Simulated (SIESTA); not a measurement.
# Energy of CdCu2GeSe4 along an even scaling of the cell

System: CdCu2GeSe4 (I-42m, 8 atoms in the cell).
Method: Kohn-Sham DFT of a periodic cell, LDA, PseudoDojo 0.4 standard, converted to PSML, no spin polarisation (SIESTA 5.4.2).

The 7 runs differ only in the geometry, by an even scaling of the cell at fixed fractional positions. The structure derives from an entry of the Crystallography Open Database.

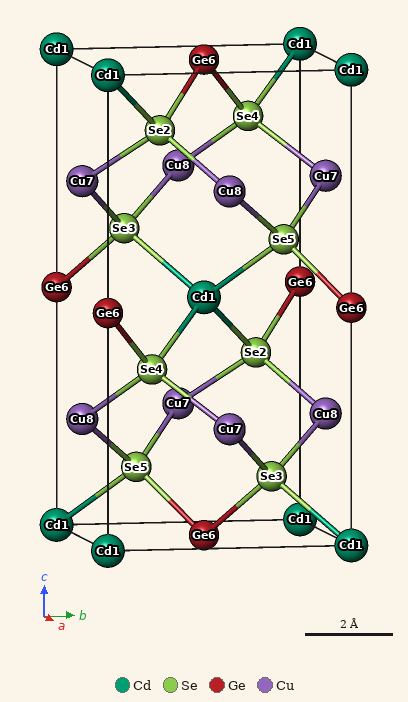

Figure 1. The structure of run 4 (ball-and-stick view of the cell 2 times as large as that of the calculation, set on its symmetry axes, seen slightly off an axis; atoms are numbered from 1 in the order of the input). An atom can appear more than once, as a periodic image.

## Input of run 4
```
SystemName                      CdCu2GeSe4
SystemLabel                     CdCu2GeSe4
NumberOfSpecies                 4
NumberOfAtoms                   8
%block ChemicalSpeciesLabel
  1  48 Cd
  2  34 Se
  3  32 Ge
  4  29 Cu
%endblock ChemicalSpeciesLabel

LatticeConstant                 1.0 Ang
%block LatticeVectors
    -2.8741000000     2.8741000000     5.5266500000
     2.8741000000    -2.8741000000     5.5266500000
     2.8741000000     2.8741000000    -5.5266500000
%endblock LatticeVectors
AtomicCoordinatesFormat         Fractional
%block AtomicCoordinatesAndAtomicSpecies
     0.0000000000     0.0000000000     0.0000000000  1  Cd
     0.1368000000     0.5958000000     0.0000000000  2  Se
     0.8632000000     0.8632000000     0.4590000000  2  Se
     0.5958000000     0.1368000000     0.0000000000  2  Se
     0.4042000000     0.4042000000     0.5410000000  2  Se
     0.5000000000     0.5000000000     0.0000000000  3  Ge
     0.7500000000     0.2500000000     0.5000000000  4  Cu
     0.2500000000     0.7500000000     0.5000000000  4  Cu
%endblock AtomicCoordinatesAndAtomicSpecies

%block kgrid.MonkhorstPack
    5   0   0  0.0
    0   5   0  0.0
    0   0   5  0.0
%endblock kgrid.MonkhorstPack
XC.Functional                   LDA
XC.Authors                      PW92
PAO.BasisSize                   DZP
PAO.EnergyShift                 0.003 Ry
Mesh.Cutoff                     800 Ry
OccupationFunction              FD
ElectronicTemperature           0.05 eV
MaxSCFIterations                120
SCF.MustConverge                false
SCF.Mixer.Method                Pulay
SCF.Mixer.Weight                0.25
SCF.Mixer.History               8
SCF.DM.Tolerance                5.0e-05
SCF.H.Tolerance                 1.0e-03 eV
WriteForces                     true
Charge.Mulliken                 end
%block PAO.Basis
  Cd 5
  n=4 0 2
    2.630 0.000
  n=5 0 2
    7.445 0.000
  n=4 1 2
    2.973 0.000
  n=5 1 1
    7.445
  n=4 2 2
    4.594 0.000
  Se 4
  n=4 0 2
    5.129 0.000
  n=4 1 2
    6.695 0.000
  n=3 2 2
    2.657 0.000
  n=4 2 1
    6.695
  Ge 4
  n=4 0 2
    5.960 0.000
  n=4 1 2
    8.098 0.000
  n=3 2 2
    3.189 0.000
  n=4 2 1
    8.098
  Cu 5
  n=3 0 2
    2.379 0.000
  n=4 0 2
    7.181 0.000
  n=3 1 2
    2.662 0.000
  n=4 1 1
    7.181
  n=3 2 2
    4.908 0.000
%endblock PAO.Basis
```

Command:
```bash
siesta CdCu2GeSe4.fdf > CdCu2GeSe4.out 2>&1
```

Lattice vectors (Å) and fractional positions of run 4:
```
  -2.874100    2.874100    5.526650
   2.874100   -2.874100    5.526650
   2.874100    2.874100   -5.526650
Cd  0.000000  0.000000  0.000000
Se  0.136800  0.595800 -0.000000
Se  0.863200  0.863200  0.459000
Se  0.595800  0.136800  0.000000
Se  0.404200  0.404200  0.541000
Ge  0.500000  0.500000  0.000000
Cu  0.750000  0.250000  0.500000
Cu  0.250000  0.750000  0.500000
```

Run 3 differs from it as follows:
```diff
-    -2.8741000000     2.8741000000     5.5266500000
-     2.8741000000    -2.8741000000     5.5266500000
-     2.8741000000     2.8741000000    -5.5266500000
+    -2.8548101570     2.8548101570     5.4895572716
+     2.8548101570    -2.8548101570     5.4895572716
+     2.8548101570     2.8548101570    -5.4895572716
```

## Results, with one run withheld

| run | volume per atom (Å³) | free energy per atom, from the lowest run given (meV) | pressure (GPa) | gap on the mesh (eV) |
| --- | --- | --- | --- | --- |
| 1 | 21.457 | 9.48 | 3.65 | 0.11 |
| 2 | 21.913 | 1.70 | 1.86 | 0.00 |
| 3 | 22.370 | ? | ? | ? |
| 4 | 22.826 | 0.00 | −1.14 | 0.00 |
| 5 | 23.283 | 5.08 | −2.39 | 0.00 |
| 6 | 23.739 | 13.51 | −3.50 | 0.00 |
| 7 | 24.196 | 24.95 | −4.49 | 0.00 |

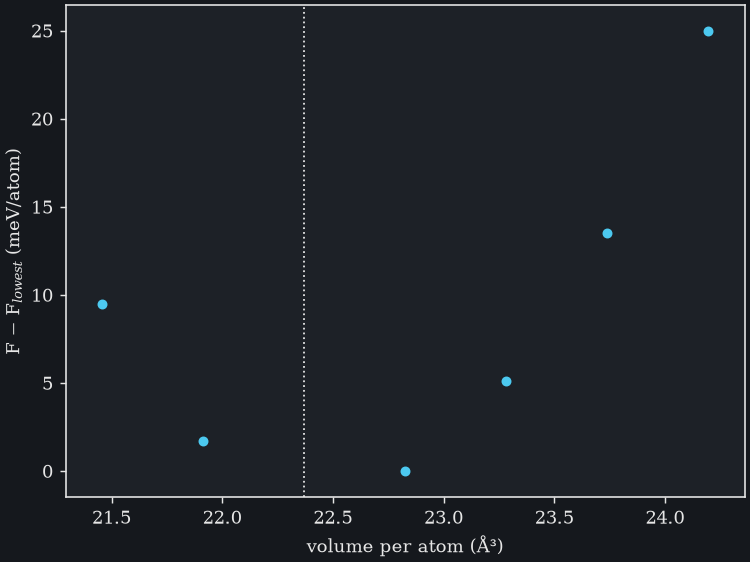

Figure 2. Free energy per atom of the runs given; the dotted line marks run 3.

Fit the runs given and predict run 3.

A cubic polynomial in V^(−2/3) (the Birch–Murnaghan form), fitted to the 6 runs given, misses them by under 0.01 meV per atom. With x = V^(−2/3) − 0.12412 Å⁻², it reads F = 0.3187 − 2181.5 x + 7.0798e+05 x² + 2.4161e+06 x³ (meV per atom). At run 3 it gives −1.28 meV per atom, and the run itself gives −1.28. The slope of the fit gives a pressure −dF/dV of 0.27 GPa there, and the run prints 0.27 GPa. The fit has its minimum at 22.452 Å³ per atom, where V d²F/dV² gives 72 GPa. Cell shape and fractional positions are held, so this is the stiffness under even scaling; the relaxed bulk modulus wasn't computed. The gap on the mesh lies between 0.00 eV (run 2) and 0.11 eV (run 1); run 3 has 0.00 eV. These are gaps of this functional on this mesh, which can miss the band edges; they aren't the measured gap.

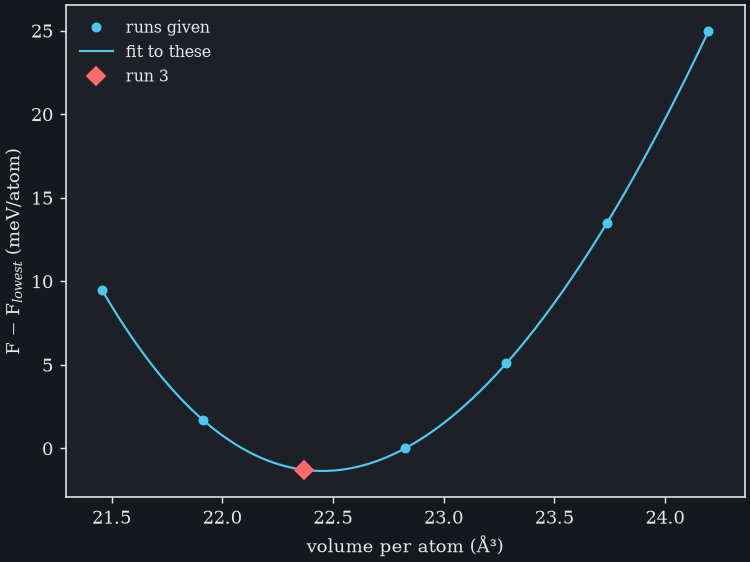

Figure 3. The fit and the withheld run.

## Some lines of the output (run 3)
```
[...]
outcell: Cell volume (Ang**3)        :    178.9583
stepf: Fermi-Dirac step function
siesta: Etot    =    -30555.853326
siesta: FreeEng =    -30555.945179
        iscf     Eharris(eV)        E_KS(eV)     FreeEng(eV)     dDmax    Ef(eV) dHmax(eV)
siesta: E_KS(eV) =           -30696.8192
siesta: E_KS - E_eggbox =    -30696.8192
siesta: Etot    =    -30696.819200
siesta: FreeEng =    -30696.821620
siesta:         Fermi =      -4.122184
siesta: Cell volume =        178.958272 Ang**3
    Orbital volume contribution        =           6.387351 eV
```

Notes: Points of doubt noted for this run: mulliken charges of long orbitals. With a small basis of atomic orbitals these values can differ much from converged plane-wave results.

Timing: 7 timed runs behind this (LDA single point; inputs of 8 atoms) needed 3.1 to 3.3 min of wall time each (median 3.2 min), on one thread of Arm Neoverse V1. Launch command of the longest: `siesta < CdCu2GeSe4.fdf > CdCu2GeSe4.out 2>&1`. The hosts were shared, so the times are rough.
